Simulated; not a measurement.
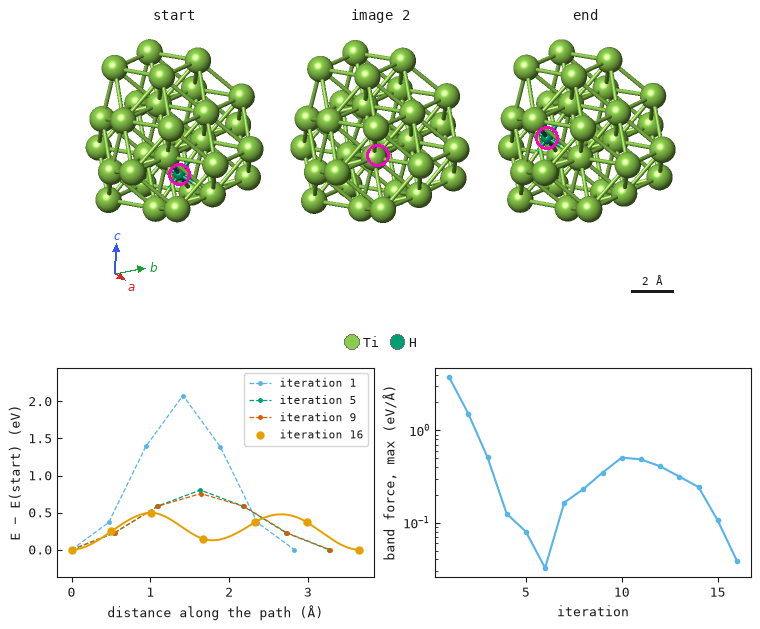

NEB run on a defect cell of composition Ti₁₈H (19 atoms in the cell). Images are numbered from 0 (start) to 6 (end). The plot follows the band through its iterations. A ball-and-stick model of the atoms within 5.1 Å of the middle of the path, seen slightly off an axis. The moving atom is ringed, with any periodic copies. Bonds to atoms that aren't drawn are left out.

Method: DFT PBEsol, scalar-relativistic, plane waves, PAW. Set-up: plane-wave cutoff 420 eV; k-point mesh 4 × 4 × 4; Gaussian smearing 0.1 eV; 5 movable images; climbing image.

Did the band converge, and can the barrier be trusted?

Answer. The run is converged, with reservations. The band converged in 16 iterations. The largest component of the band force went from 3.7 to 0.039 eV/Å. The climbing image converged on the top of the path. Its curvatures weren't checked. The first iteration put the highest image at 2.08 eV. The two ends have the same energy, and the highest point, image 2, lies 0.50 eV above the start. The profile has 2 maxima (images 2, 4) with a dip at image 3 (+0.15 eV), so the process runs in steps.

Limits of the set-up: the periodic images lie only 6.8 Å apart, so the values are limited by the cell's size.

The run took 38 min on 4 threads of Intel(R) Xeon(R) Platinum 8259CL CPU @ 2.50GHz (Skylake/Cascade Lake), on a shared host, peak memory 4.5 GiB.
